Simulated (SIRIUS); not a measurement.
Consider CaS.

```
CELL_PARAMETERS angstrom
5.68600 0.00000 0.00000
0.00000 5.68600 0.00000
0.00000 0.00000 5.68600
ATOMIC_POSITIONS crystal
Ca 0.00000 0.00000 0.00000
Ca 0.50000 0.50000 0.00000
Ca 0.50000 0.00000 0.50000
Ca 0.00000 0.50000 0.50000
S 0.50000 0.00000 0.00000
S 0.00000 0.50000 0.00000
S 0.00000 0.00000 0.50000
S 0.50000 0.50000 0.50000
```

Space group Fm-3m.

Method: Kohn-Sham DFT of a periodic cell, PBEsol, all-electron FP-LAPW in SIRIUS 7.12.0.

What will maps of the electron density show?

Ca–S (2.84 Å): ρ at the midpoint is about 0.2 e/Å³, with its minimum of 0.18 e/Å³ about 1.3 Å from Ca.

Does the calculation make it a metal, or give it a gap?

It is gapped, with a Kohn–Sham gap of 2.2 eV on the k-point mesh, an upper bound to the gap of this method.

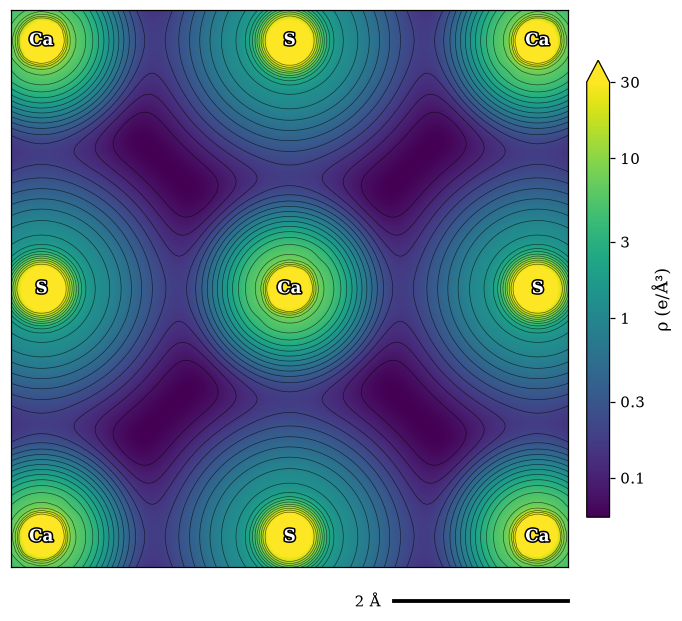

Computed electron density on the (001) plane of the conventional cell. 

The calculation treats all electrons.

Time and hardware: a run of the PBEsol single point behind this (2 atoms in its input) took 38 s of wall time on one thread of Arm Neoverse V1. The host was shared with other jobs.
